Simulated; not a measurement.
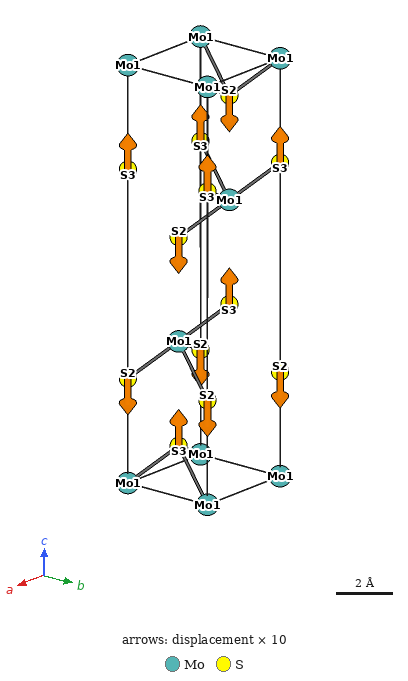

A relaxation of crystalline MoS2 (set up in R-3m). The starting structure is drawn; orange arrows show the displacements (the part carried along by the change of the cell is left out), magnified 10 times.

A ball-and-stick model of the conventional cell (3 times the calculation's cell), seen from a free direction. Lengths and directions refer to the drawn axes.

The run lets cell and atoms move.

Theory: Kohn-Sham DFT of a periodic cell, PBEsol, built-in PAW.

Input
```yaml
crystal:
  lattice:
    - [1.5855, 0.9153888518, 6.1149966667]
    - [-1.5855, 0.9153888518, 6.1149966667]
    - [0.0, -1.8307777036, 6.1149966667]
  atoms:
    - { symbol: Mo, position: [0.0, 0.0, 0.0] }
    - { symbol: S, position: [0.25, 0.25, 0.25] }
    - { symbol: S, position: [0.75, 0.75, 0.75] }
hamiltonian:
  xc: pbesol
  pseudopotentials: { kind: paw }
kpoints:
  mp_grid: { grid: [10, 10, 10] }
scf:
  occupations: { method: fermi_dirac, width: 0.05 }
output:
  forces: true
  stress: true
  eigenvalues: true
  write_density: true
  write_potential: true
  elf: true
  volumetric_format: npy
relax:
  f_tol: 0.01
  max_steps: 40
  cell: { stress_tol: 0.05, p_target: 5.0 }
```

Run as
```bash
dft run input.yaml --threads 2 --pin off --max-ram 5632MiB --backend cpu --events-out ev --progress --plain --runs-dir out
```

**Which element moves most?**

Sulfur: up to 0.16 Å, against 0.00 Å for molybdenum.

**What happened in the run?**

The largest moves relative to the cell, 0.16 Å, are those of S2 and S3. S3 goes along +c. Mo stays in place. The drawn cell changes as follows: a = b 3.171 → 3.073 Å (−3.1 %), c 18.345 → 17.374 Å (−5.3 %); the volume changes by −11.0 %. Among the contacts that change: Mo1–Mo1 3.171 → 3.073 Å, Mo1–S2 2.385 → 2.396 Å. Bond angles that change, for instance: S2–Mo1–S3 96.7° → 100.2°, Mo1–S3–Mo1 83.3° → 79.8°, S2–Mo1–S2 83.3° → 79.8°. The space group stays R-3m (No. 166). Over 4 accepted moves (5 points after the start) the energy rises by 9.4 meV per cell of the calculation. With the target pressure of 5 GPa, the enthalpy E + pV changes by −0.174 eV per cell of the calculation. The largest force component goes from 0.76 to 0.00013 eV/Å. The pressure goes from 2.86 to 5.00 GPa. The SCF was repeated once at an unchanged geometry on a basis and grid sized afresh for the cell, which shifted the energy by 0.5 meV per cell of the calculation at most. Cost: 38 s on 2 threads of Intel(R) Xeon(R) Processor @ 2.50GHz (Skylake/Cascade Lake), with other jobs on the host, peak memory 0.46 GiB.

Limits of the set-up: without a dispersion correction the spacing of layers or molecules that only dispersion holds together is unreliable.
